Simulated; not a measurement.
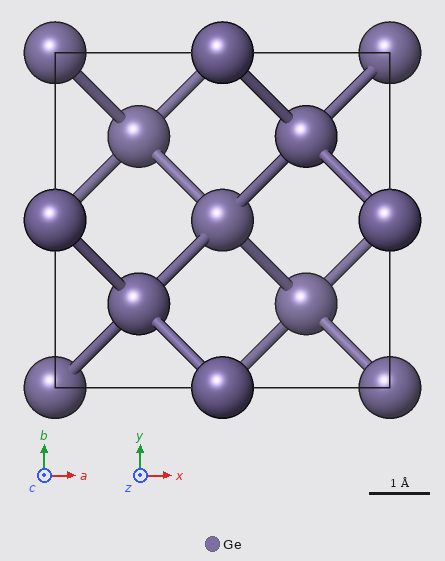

A scan of crystalline Ge (Fd-3m): the cell is strained along x and oppositely along y, with the atoms kept at their fractional coordinates. x, y and z are the Cartesian axes of the input. The picture shows the reference cell. The picture is a ball-and-stick view of the conventional cell (4 times the calculation's cell), seen along the c axis. Lengths and directions refer to the drawn axes.

These are results of an electronic-structure code, DFT PBEsol, scalar-relativistic, plane waves, PAW, not measurements. Set-up: plane-wave cutoff 420 eV; k-point mesh 14 × 14 × 14; occupations gaussian; smearing width 0.15 eV; no spin polarisation. Energies (free energies at the smearing named) are counted from the cell as listed in its source, which wasn't relaxed.

Input
```yaml
crystal:
  lattice:
    - [0.0, 2.82877, 2.82877]
    - [2.82877, 0.0, 2.82877]
    - [2.82877, 2.82877, 0.0]
  atoms:
    - { symbol: Ge, position: [0.5, 0.5, 0.5] }
    - { symbol: Ge, position: [0.75, 0.75, 0.75] }
basis:
  ecutwfc: 420
kpoints:
  mp_grid: { grid: [14, 14, 14] }
hamiltonian:
  xc: pbesol
scf:
  occupations: { method: gaussian, width: 0.15 }
output:
  forces: true
  stress: true
  eigenvalues: true
```

Command:
```bash
dft run input.yaml --threads 1 --pin off --max-ram 2560MiB --backend cpu --events-out ev --progress --plain --runs-dir out
```

**Predict the energy profile (the strain: −0.0200, −0.0150, −0.0100, −0.0050, 0.0000, 0.0025, 0.0050, 0.0075, 0.0100, 0.0125, 0.0150, 0.0175, 0.0200).**

| strain | E − E(ref) (meV/atom) |
| --- | --- |
| −0.0200 | 4.04 |
| −0.0150 | 2.28 |
| −0.0100 | 1.01 |
| −0.0050 | 0.25 |
| 0.0000 | 0.00 |
| 0.0025 | 0.06 |
| 0.0050 | 0.25 |
| 0.0075 | 0.57 |
| 0.0100 | 1.01 |
| 0.0125 | 1.58 |
| 0.0150 | 2.28 |
| 0.0175 | 3.10 |
| 0.0200 | 4.04 |

Points that are alike by symmetry were computed once.

The lowest computed point lies at the strain 0.00 (0.00 meV/atom). The unrelaxed reference is under a pressure of 0.7 GPa. The distortion takes the space group from Fd-3m to Fddd. At the strain −0.02 the cell of the drawing goes a 5.658 → 5.544 Å, b 5.658 → 5.771 Å.

The computed profile (hollow markers are points alike by symmetry):

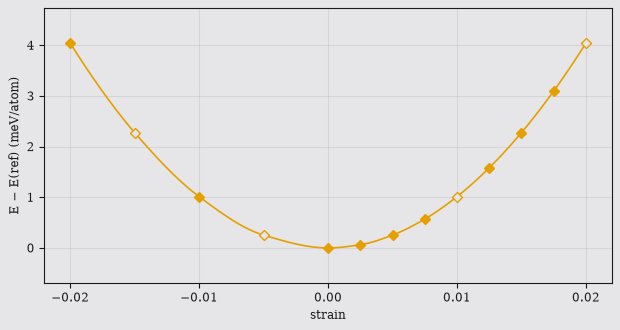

Run times: 9 of the runs behind this (PBEsol single point; inputs of 2 atoms) needed 6.9 to 8.2 s of wall time each (median 6.9 s), on one thread of AMD EPYC 9R45 (Zen 5) or Intel Xeon at 2.7 GHz. The hosts were shared, and the program was a development build.
